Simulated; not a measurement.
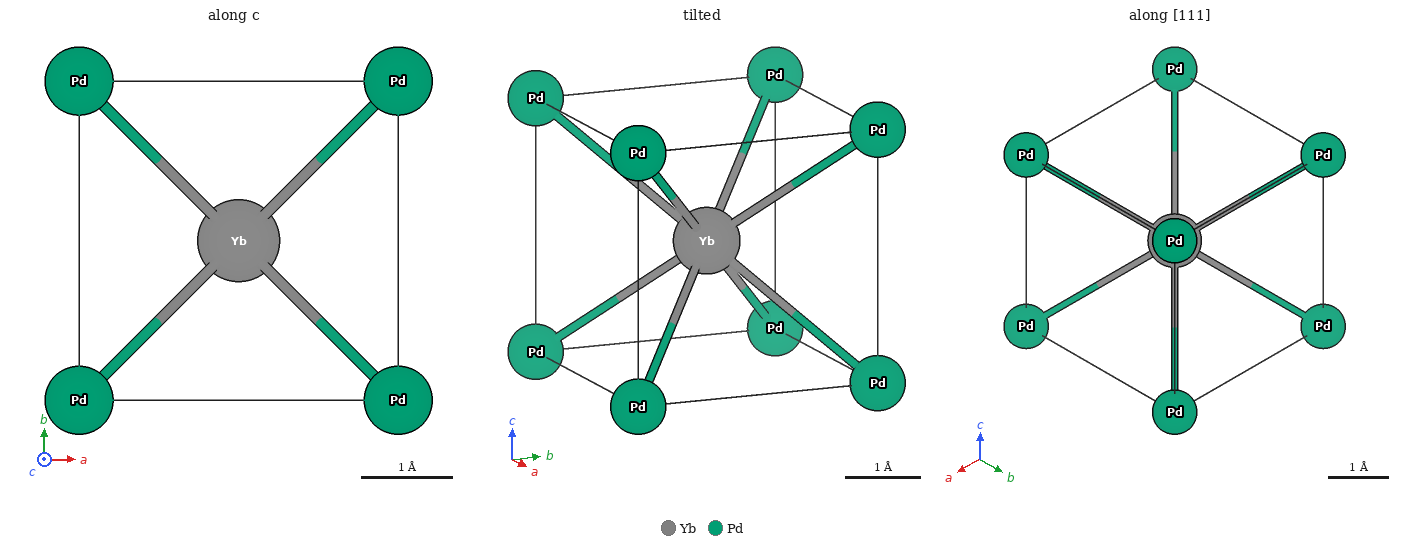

A ball-and-stick rendering, viewed along the c axis, slightly off an axis and along [111]. Thin lines show the conventional unit cell, with boundary atoms drawn in all their periodic places.

The bonds drawn are Pd–Yb up to 3.41 Å (cut-off distances).

> Work out the formula from the picture.

YbPd. The cell holds 1 Yb, 1 Pd, counting shared atoms by their share.

> Space group?

Pm-3m (No. 221), with Yb on 1b and Pd on 1a.

> To which structure type does it belong?

Caesium chloride (CsCl, B2) type.

> What is Yb bonded to?

Each Yb has eight Pd in a cubic arrangement at about 3.0 Å.

> What kind of network do the bonds form?

The bonds build a three-dimensional framework.

The structure comes from a structure as deposited in the Crystallography Open Database. The geometry comes from a coarse first relaxation with the program, DFT PBE, scalar-relativistic, plane waves, PAW.

Timing: the PBE cell relaxation behind this (2 atoms in its input) took 14 s of wall time on one thread of Arm Neoverse V2, with a peak memory of 0.33 GiB. The host was shared with other jobs. The program was a development build.
